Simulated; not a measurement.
System: a (111) slab cut from MoW (Cmmm), unrelaxed, ended by MoW planes, 10 atoms in the cell.

```xyz
10
Lattice="2.7481 0.0000 0.0000 -0.9165 5.1801 0.0000 0.0000 0.0000 23.9738" Properties=species:S:1:pos:R:3 pbc="T T T"
Mo    0.0000    3.8843    7.5000
W     1.8323    1.2943    7.5000
Mo    0.9165    2.5886    9.7435
W    -0.9158    5.1786    9.7435
Mo    1.8331    1.2928   11.9869
W     0.0008    3.8829   11.9869
Mo   -0.9150    5.1772   14.2304
W     0.9173    2.5871   14.2304
Mo    0.0015    3.8814   16.4738
W     1.8338    1.2914   16.4738
```

Level of theory: DFT PBE, scalar-relativistic, plane waves, PAW, no spin polarisation, 13×7×1 k mesh.

What does the potential across the slab give for the work function?

The work function is 4.77 eV, the same on both faces. The two vacuum levels agree, so the slab has no net dipole along its normal. The outermost atoms are 9.0 Å apart, which leaves 15.0 Å of vacuum in a cell 24.0 Å high.

The atoms aren't at rest in this cell (largest force 0.8 eV/Å), so the relaxed material can differ. Spin-orbit coupling is left out, which matters for W.

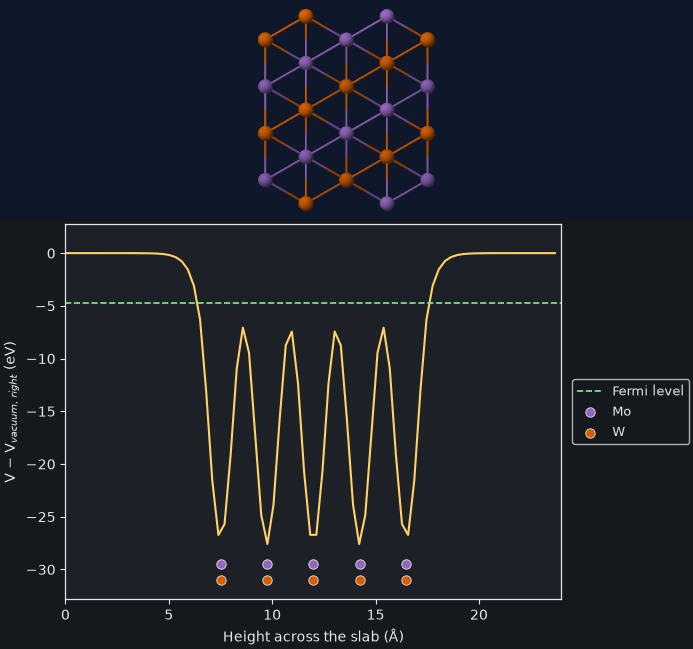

Plane-averaged electrostatic potential energy of an electron across the slab; circles at the bottom mark the heights of the atoms. The structure is drawn too.

Time and hardware: the PBE single point behind this (10 atoms in its input) needed 65 s of wall time on one thread (processor not recorded). Command: `dft run input.yaml --threads 1 --pin off --max-ram 3072MiB --backend cpu --events-out ev --progress --plain --runs-dir out`. The program was a development build.
